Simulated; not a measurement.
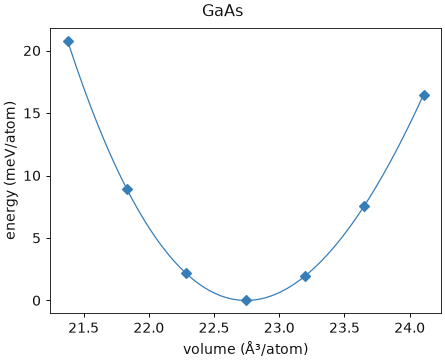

The figure shows the energy against volume for GaAs, space group P6_3mc (No. 186).

Starting cell:
```yaml
crystal:
  lattice:
    - [3.99359, 0.00000, 0.00000]
    - [-1.99680, 3.45855, 0.00000]
    - [0.00000, 0.00000, 6.58611]
  atoms:
    - { symbol: As, position: [0.66667, 0.33333, 0.87402] }
    - { symbol: As, position: [0.33333, 0.66667, 0.37402] }
    - { symbol: Ga, position: [0.66667, 0.33333, 0.49998] }
    - { symbol: Ga, position: [0.33333, 0.66667, 0.99998] }
```

How it was computed, with an electronic-structure code: plane-wave DFT, no spin polarisation; energies at scaled volumes of the given cell, shape and fractions fixed, counted from the fit's minimum, third-order Birch-Murnaghan fit. Level: r2SCAN.

```
       setting        value
        k mesh        8×8×4
   occupations  Fermi–Dirac
smearing width      0.05 eV
    potentials   built-in PAW
   wave cutoff       500 eV
density cutoff      2000 eV
```

From this curve and the settings, what does the calculation give for the pressure at the same points?

The pressure falls from 5.16 GPa at volume 21.38 Å³/atom to −3.67 GPa at 24.11 Å³/atom, and changes sign near 22.75 Å³/atom.

```json
{"volume (Å³/atom)": "21.38", "pressure (GPa)": "5.16"}
{"volume (Å³/atom)": "21.83", "pressure (GPa)": "3.25"}
{"volume (Å³/atom)": "22.29", "pressure (GPa)": "1.54"}
{"volume (Å³/atom)": "22.74", "pressure (GPa)": "0.01"}
{"volume (Å³/atom)": "23.20", "pressure (GPa)": "-1.36"}
{"volume (Å³/atom)": "23.65", "pressure (GPa)": "-2.58"}
{"volume (Å³/atom)": "24.11", "pressure (GPa)": "-3.67"}
```

Note: the atomic fractions, and in a volume scan the shape, are frozen while scaling, which makes layered, chain and framework solids too stiff.

Timing: a run of the r2SCAN equation of state behind this (4 atoms in its input) took 87 s of wall time on one thread of Intel Xeon at 2.3 GHz. The host was shared, and the program was a development build.
